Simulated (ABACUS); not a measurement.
**Energy of CsI along an even scaling of the cell**

System: CsI (Fm-3m, 2 atoms in the cell).
Method: Kohn-Sham DFT of a periodic cell, PBE, PseudoDojo NC SR 0.4.1 PBE standard, no spin polarisation (ABACUS 3.10.1).

The 7 runs differ only in the geometry, by an even scaling of the cell at fixed fractional positions. The structure derives from a Materials Project entry.

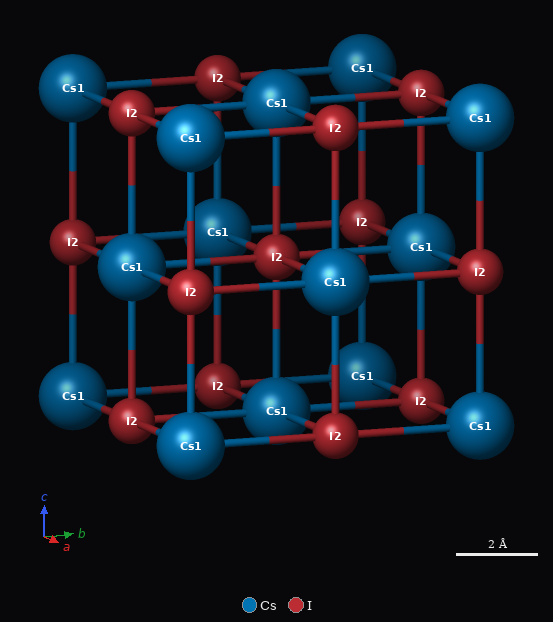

Figure 1. The structure of run 4 (ball-and-stick view of the cell 4 times as large as that of the calculation, set on its symmetry axes, seen slightly off an axis; atoms are numbered from 1 in the order of the input).

### Input of run 4
```
INPUT_PARAMETERS
suffix              CsI
calculation         scf
basis_type          pw
pseudo_dir          ./
symmetry            1
dft_functional      pbe
ecutwfc             71
pseudo_rcut         10
nspin               1
nbands              12
ks_solver           dav
smearing_method     fd
smearing_sigma      0.00367493
scf_thr             1e-08
scf_nmax            100
mixing_type         broyden
mixing_beta         0.7
cal_force           1
cal_stress          1
kpar                4
```

### File STRU of run 4
```
ATOMIC_SPECIES
Cs 132.9055 Cs.upf
I 126.9045 I.upf

LATTICE_CONSTANT
1.8897261246

LATTICE_VECTORS
0.0000000000 3.9050812520 3.9050812520
3.9050812520 0.0000000000 3.9050812520
3.9050812520 3.9050812520 0.0000000000

ATOMIC_POSITIONS
Direct

Cs
0.0
1
0.0000000000 0.0000000000 0.0000000000 1 1 1

I
0.0
1
0.5000000000 0.5000000000 0.5000000000 1 1 1
```

### File KPT of run 4
```
K_POINTS
0
Gamma
6 6 6 0 0 0
```

Command:
```bash
OMP_NUM_THREADS=1 mpirun -np 4 abacus > log
```

Run 2 differs from it as follows:
```diff
-0.0000000000 3.9050812520 3.9050812520
-3.9050812520 0.0000000000 3.9050812520
-3.9050812520 3.9050812520 0.0000000000
+0.0000000000 3.8523034140 3.8523034140
+3.8523034140 0.0000000000 3.8523034140
+3.8523034140 3.8523034140 0.0000000000
```

### Results, with one run withheld

```tsv
run	volume per atom (Å³)	free energy per atom, from the lowest run given (meV)	pressure (GPa)	gap on the mesh (eV)
1	55.978	10.34	0.79	4.03
2	57.169	?	?	?
3	58.360	2.15	0.33	3.94
4	59.551	0.41	0.14	3.90
5	60.742	0.00	−0.03	3.86
6	61.933	0.78	−0.18	3.82
7	63.124	2.60	−0.31	3.78
```

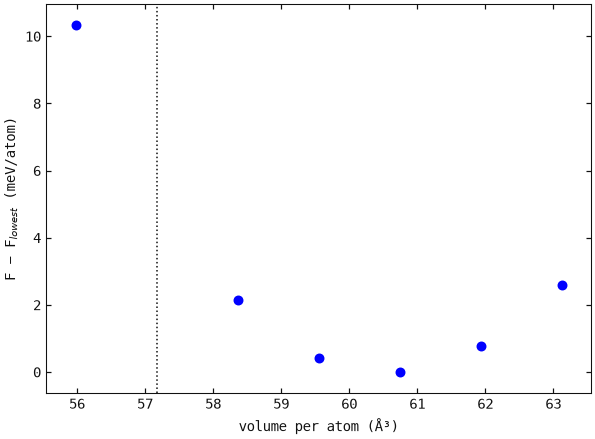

Figure 2. Free energy per atom of the runs given; the dotted line marks run 2.

Fit the runs given and predict run 2.

A cubic polynomial in V^(−2/3) (the Birch–Murnaghan form), fitted to the 6 runs given, misses them by under 0.01 meV per atom. With x = V^(−2/3) − 0.06534 Å⁻², it reads F = 0.17434 + 799.15 x + 8.4337e+05 x² + 7.2934e+06 x³ (meV per atom). At run 2 it gives 5.40 meV per atom, and the run itself gives 5.40. The slope of the fit gives a pressure −dF/dV of 0.55 GPa there, and the run prints 0.55 GPa. The fit has its minimum at 60.534 Å³ per atom, where V d²F/dV² gives 8.24 GPa: the bulk modulus at this level, since symmetry fixes the shape and the positions. The gap on the mesh goes, without turning, from 4.03 eV in run 1 to 3.78 eV in run 7; run 2 has 3.99 eV. These are gaps of this functional on this mesh, which can miss the band edges; they aren't the measured gap.

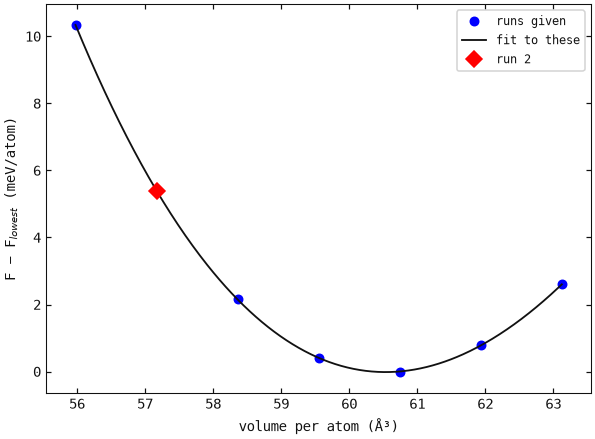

Figure 3. The fit and the withheld run.

### Some lines of the output (run 2)
```
[...]
                          Volume (Bohr^3) = 771.593
                             Volume (A^3) = 114.338
 E_Fermi        0.1682079558         2.2885866483
 E_Fermi        0.2927511384         3.9830835786
 E_Fermi        0.2881269950         3.9201688791
 E_Fermi        0.2901210263         3.9472990669
 E_Fermi        0.2905067058         3.9525465062
 E_Fermi        0.2906178669         3.9540589307
 E_KS(sigma->0) -72.8583757503       -991.2890572297
 E_Fermi        0.2906177929         3.9540579241
 final etot is -991.28905723 eV
 EFERMI = 3.9540579241 eV
 TOTAL-PRESSURE: 5.456915 KBAR
 !FINAL_ETOT_IS -991.2890572296959135 eV
```

Cost: 7 timed runs behind this (PBE equation of state; inputs of 2 atoms) took 10 to 11 s of wall time each (median 11 s), on 4 MPI ranks of Intel Xeon Platinum 8488C (Sapphire Rapids). The hosts were shared with other jobs, which can slow a run.
